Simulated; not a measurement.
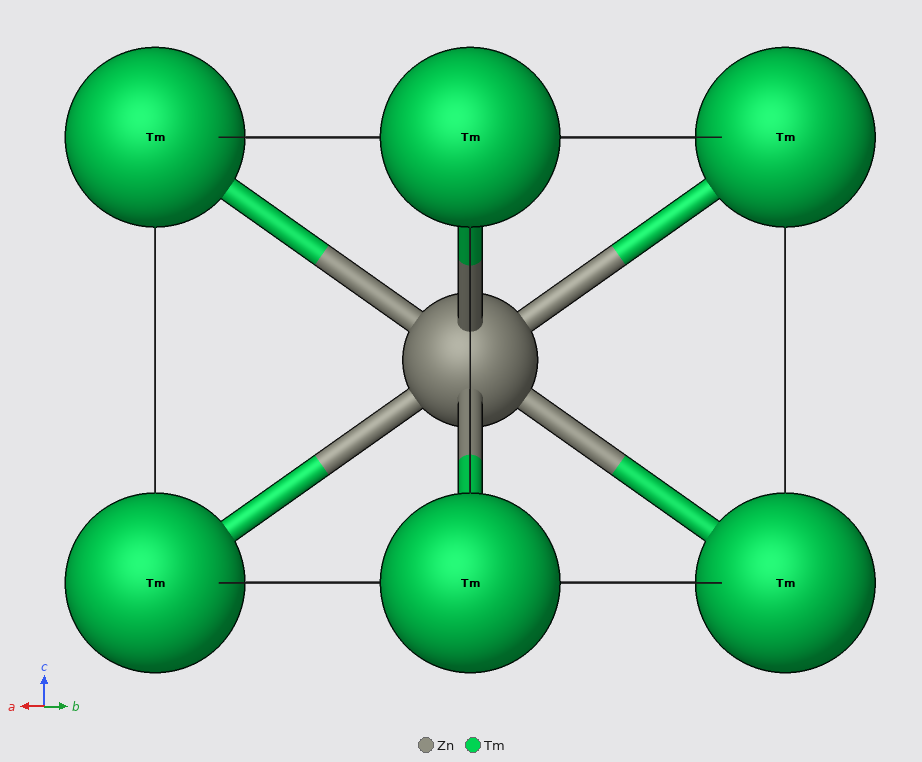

A ball-and-stick rendering, viewed along [110]. The frame is the conventional unit cell; atoms at its boundary are shown with their periodic copies.

Cell dimensions are a = 3.514 Å, b = 3.514 Å, c = 3.514 Å, α = 90.00°, β = 90.00°, γ = 90.00°.

Sticks mark Tm–Zn up to 3.41 Å (cut-off distances).

The composition is TmZn.

**Give the coordination environment of Zn.**

Eight Tm in a cubic arrangement at about 3.0 Å.

**In how many dimensions do the bonds extend?**

The bonds build a three-dimensional framework.

The structure was taken from a structure as deposited in the Crystallography Open Database. Earlier steps of the study may have refined or changed the cell and positions. It went into a calculation with the program.

Run time: the run behind this (4 atoms in its input) needed 2.1 min (wall time) on 2 threads (processor not recorded). The program was a development build.
